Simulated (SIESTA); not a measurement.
**A series of single points on SrTe**

System: SrTe (Pm-3m, 2 atoms in the cell).
Method: Kohn-Sham DFT of a periodic cell, PBE, PseudoDojo 0.4 standard, converted to PSML, no spin polarisation (SIESTA 5.4.2).

The 7 runs differ only in the geometry, by an even scaling of the cell at fixed fractional positions. The structure derives from a Materials Project entry.

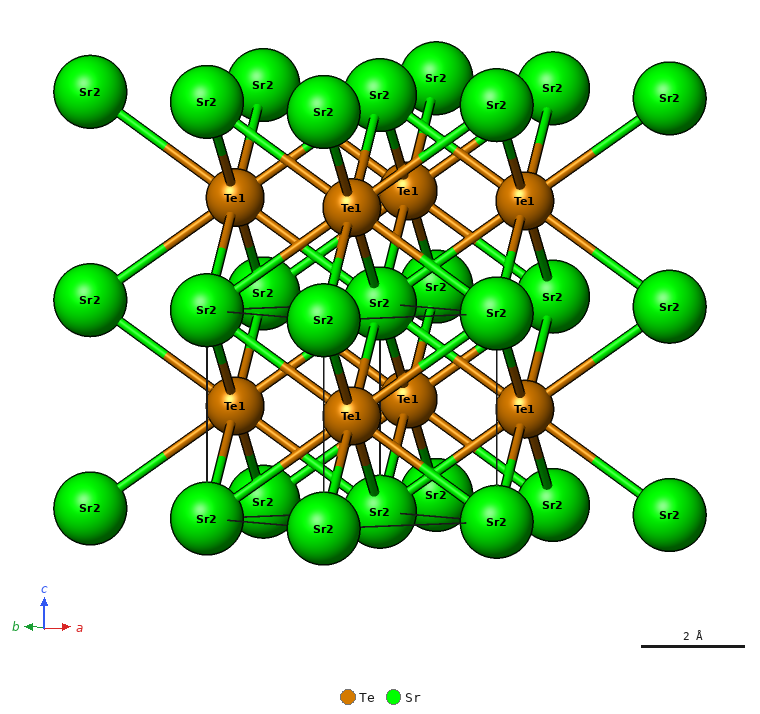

Figure 1. The structure of run 4 (ball-and-stick view of the cell of the calculation, repeated 2 × 2 × 2, seen at an oblique angle; atoms are numbered from 1 in the order of the input).

### The input of run 4
```
SystemName                      SrTe
SystemLabel                     SrTe
NumberOfSpecies                 2
NumberOfAtoms                   2
%block ChemicalSpeciesLabel
  1  52 Te
  2  38 Sr
%endblock ChemicalSpeciesLabel
%include structure.fdf

%block kgrid.MonkhorstPack
    7   0   0  0.0
    0   7   0  0.0
    0   0   7  0.0
%endblock kgrid.MonkhorstPack
XC.Functional                   GGA
XC.Authors                      PBE
PAO.BasisSize                   DZP
PAO.EnergyShift                 0.002 Ry
Mesh.Cutoff                     500 Ry
OccupationFunction              FD
ElectronicTemperature           0.05 eV
MaxSCFIterations                120
SCF.MustConverge                false
SCF.Mixer.Method                Pulay
SCF.Mixer.Weight                0.25
SCF.Mixer.History               8
SCF.DM.Tolerance                5.0e-05
SCF.H.Tolerance                 1.0e-03 eV
WriteForces                     true
Charge.Mulliken                 end
Charge.Hirshfeld                end
Charge.Voronoi                  end
SaveRho                         true
SaveElectrostaticPotential      true
%block PAO.Basis
  Sr 5
  n=4 0 1
    4.024
  n=5 0 2
    9.500 0.000
  n=4 1 1
    4.801
  n=5 1 1
    9.500
  n=4 2 1
    7.000
%endblock PAO.Basis
```

### File structure.fdf of run 4
```
LatticeConstant                 1.0 Ang
%block LatticeVectors
     4.0879160000     0.0000000000     0.0000000000
     0.0000000000     4.0879160000     0.0000000000
     0.0000000000     0.0000000000     4.0879160000
%endblock LatticeVectors
AtomicCoordinatesFormat         Fractional
%block AtomicCoordinatesAndAtomicSpecies
     0.5000000000     0.5000000000     0.5000000000  1  Te
     0.0000000000     0.0000000000     0.0000000000  2  Sr
%endblock AtomicCoordinatesAndAtomicSpecies
```

Command:
```bash
siesta < SrTe.fdf > SrTe.out 2>&1
```

Lattice vectors (Å) and fractional positions of run 4:
```
   4.087916    0.000000    0.000000
   0.000000    4.087916    0.000000
   0.000000    0.000000    4.087916
Te  0.500000  0.500000  0.500000
Sr  0.000000  0.000000  0.000000
```

Run 6 has the same physical settings and fractional positions; its lattice vectors (Å) are:
```
   4.141711    0.000000    0.000000
   0.000000    4.141711    0.000000
   0.000000    0.000000    4.141711
```

### Results, with one run withheld

| run | volume per atom (Å³) | free energy per atom, from the lowest run given (meV) | pressure (GPa) | gap on the mesh (eV) |
| --- | --- | --- | --- | --- |
| 1 | 32.107 | 17.99 | 2.86 | 0.73 |
| 2 | 32.790 | 8.57 | 1.81 | 0.76 |
| 3 | 33.474 | 2.55 | 1.03 | 0.79 |
| 4 | 34.157 | 0.00 | 0.17 | 0.82 |
| 5 | 34.840 | 0.89 | −0.54 | 0.85 |
| 6 | 35.523 | ? | ? | ? |
| 7 | 36.206 | 10.78 | −1.78 | 0.90 |

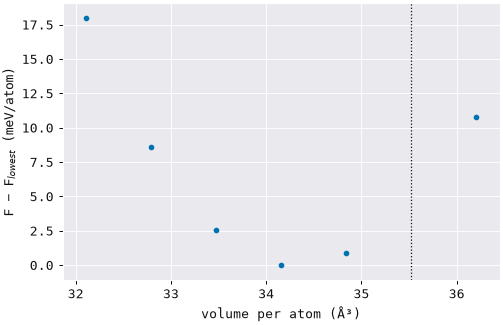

Figure 2. Free energy per atom of the runs given; the dotted line marks run 6.

Estimate the energy of run 6 from the others.

A cubic polynomial in V^(−2/3) (the Birch–Murnaghan form), fitted to the 6 runs given, misses them by at most 0.11 meV per atom. With x = V^(−2/3) − 0.09550 Å⁻², it reads F = 0.70382 + 1667.9 x + 9.672e+05 x² − 7.0329e+06 x³ (meV per atom). At run 6 it gives 4.43 meV per atom, and the run itself gives 4.50. The slope of the fit gives a pressure −dF/dV of −1.18 GPa there, and the run prints −1.15 GPa. The fit has its minimum at 34.344 Å³ per atom, where V d²F/dV² gives 36.6 GPa: the bulk modulus at this level, since symmetry fixes the shape and the positions. The gap on the mesh goes, without turning, from 0.73 eV in run 1 to 0.90 eV in run 7; run 6 has 0.87 eV. These are gaps of this functional on this mesh, which can miss the band edges; they aren't the measured gap.

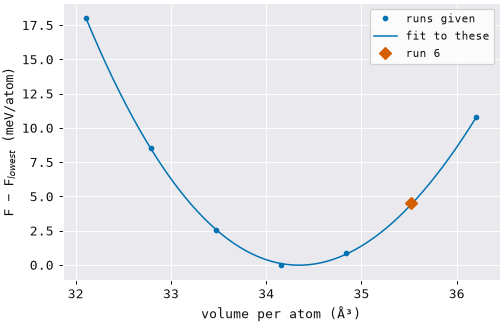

Figure 3. The fit and the withheld run.

### Some lines of the output (run 6)
```
[...]
outcell: Cell volume (Ang**3)        :     71.0459
stepf: Fermi-Dirac step function
siesta: Etot    =     -3787.283767
siesta: FreeEng =     -3787.283768
        iscf     Eharris(eV)        E_KS(eV)     FreeEng(eV)     dDmax    Ef(eV) dHmax(eV)
siesta: E_KS(eV) =            -3787.4635
siesta: E_KS - E_eggbox =     -3787.4635
siesta: Etot    =     -3787.463508
siesta: FreeEng =     -3787.463519
siesta:         Fermi =      -4.449565
siesta: Cell volume =         71.045934 Ang**3
    Orbital volume contribution        =           3.015308 eV
```

Notes: Points of doubt noted for this run: mulliken charges of long orbitals. With a small basis of atomic orbitals these values can differ much from converged plane-wave results.

Time and hardware: 7 timed runs behind this (PBE single point; inputs of 2 atoms) took 25 to 33 s of wall time each (median 29 s), on one thread of Arm Neoverse V1. The hosts were shared, so the times are rough.
